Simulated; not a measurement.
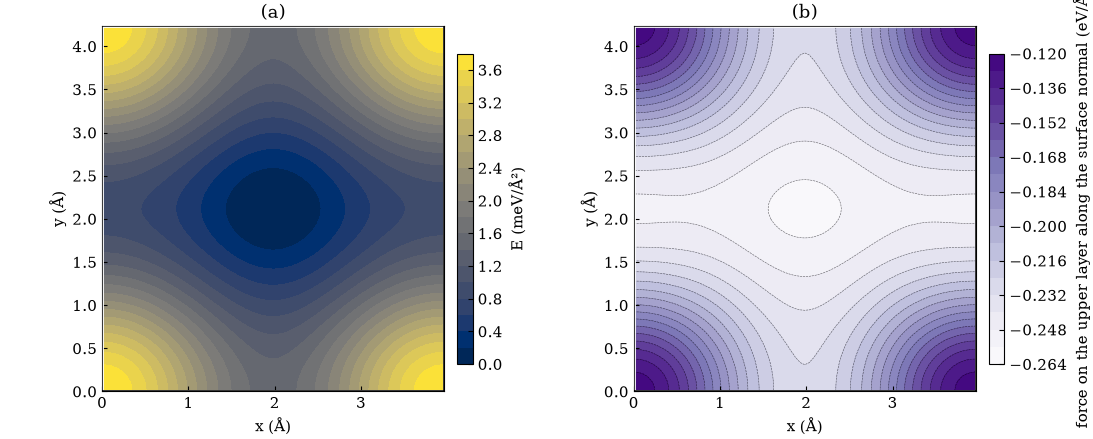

A bilayer of two GeSe sheets (8 atoms in the cell). 
- The upper layer of a bilayer is slid over the lower one; relaxed at each slide: nothing; the origin of the map has Se6 above Se3; the distance between the facing planes is held at 3.71 Å.
- Places are given modulo a cell vector. The map is drawn in real space over the plane of the slide.
- The grid has 8 × 10 points; 30 points were computed and 50 follow by symmetry.
- Energies are in meV/Å², from the lowest grid point.
- At a held distance the lowest stacking need not be the one that binds best once the distance relaxes.
- Method: DFT PBE+D3(BJ), scalar-relativistic, plane waves, PAW. Settings: cutoff 420 eV, k-mesh 7×6×1, gaussian smearing 0.05 eV, no spin polarisation.

Panel (a) is the energy; panel (b) is the computed force on the upper layer along the surface normal, in eV/Å.

The picture shows filled contours, the outline of one cell of the plane. Between grid points the surface is interpolated.

Question: How does the force on the upper layer along the surface normal vary over the map, and what is it at the lowest grid point?

Answer: It runs from −0.26 eV/Å at (4/8, 5/10) of the cell vectors to −0.12 eV/Å at (0/8, 0/10) of the cell vectors. At the lowest grid point, (4/8, 5/10) of the cell vectors, it is −0.26 eV/Å.

```tsv
second ↓, first →	0/8	1/8	2/8	3/8	4/8	5/8	6/8	7/8
9/10	−0.14	−0.15	−0.19	−0.22	−0.23	−0.22	−0.19	−0.15
8/10	−0.18	−0.19	−0.21	−0.23	−0.24	−0.23	−0.21	−0.19
7/10	−0.22	−0.22	−0.23	−0.24	−0.25	−0.24	−0.23	−0.22
6/10	−0.24	−0.24	−0.25	−0.25	−0.25	−0.25	−0.25	−0.24
5/10	−0.25	−0.25	−0.25	−0.26	−0.26	−0.26	−0.25	−0.25
4/10	−0.24	−0.24	−0.25	−0.25	−0.25	−0.25	−0.25	−0.24
3/10	−0.22	−0.22	−0.23	−0.24	−0.25	−0.24	−0.23	−0.22
2/10	−0.18	−0.19	−0.21	−0.23	−0.24	−0.23	−0.21	−0.19
1/10	−0.14	−0.15	−0.19	−0.22	−0.23	−0.22	−0.19	−0.15
0/10	−0.12	−0.14	−0.18	−0.22	−0.23	−0.22	−0.18	−0.14
```

PAW datasets: the set soft_1.

The run behind this (8 atoms in its input) needed 4.9 min (wall time) on 2 threads of AMD EPYC 9R45 (Zen 5). Command: `dft run input.yaml --threads 2 --pin off --max-ram 6144MiB --backend cpu --events-out ev --progress --plain --runs-dir out`. The host was shared, so the time is rough. The program was a development build.
